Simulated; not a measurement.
Start from this file.

```yaml
crystal:
  lattice:
    - [3.72206, 0.00000, 0.00000]
    - [-1.86103, 3.22340, 0.00000]
    - [0.00000, 0.00000, 6.74818]
  atoms:
    - { symbol: Zr, position: [0.00000, 0.00000, 0.00000] }
    - { symbol: S, position: [0.66667, 0.33333, 0.78797] }
    - { symbol: S, position: [0.33333, 0.66667, 0.21203] }
```

What would you see if this were drawn?

Formula: ZrS2. It is primitive hexagonal, space group P-3m1 (No. 164). The arrangement is known as cadmium iodide (CdI₂, 1T) type. The cell comprises 1 formula unit: 1 Zr, 2 S. About every Zr there are six S in an octahedral arrangement at 2.58 Å. The S atoms are each bonded to three Zr in a trigonal pyramidal arrangement at 2.58 Å. Some metal-metal contacts may not be counted. The contacts within bonding distance build ZrS2 layers parallel to (001).

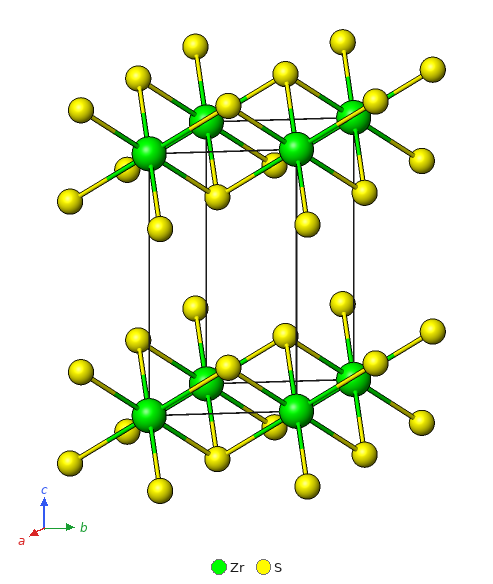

An orthographic ball-and-stick view of the structure, slightly off an axis. The conventional unit cell is outlined; an atom on or near a face, edge or corner is repeated at each equivalent position. Atoms just outside the outline that bond to atoms inside are added.

Provenance: a structure listed in the Materials Project. It was relaxed with DFT PBE, scalar-relativistic, plane waves, PAW under a constraint or pressure on the cell, so some stress remains.

Timing: the PBE cell relaxation behind this (3 atoms in its input) took 25 s (wall time) on one thread of Intel Xeon Platinum 8488C (Sapphire Rapids), with a peak memory of 0.47 GiB. Launch command: `dft run input.yaml --threads 1 --pin off --max-ram 2560MiB --backend cpu --events-out ev --progress --plain --runs-dir out`. The host was shared with other jobs. The program was a development build.
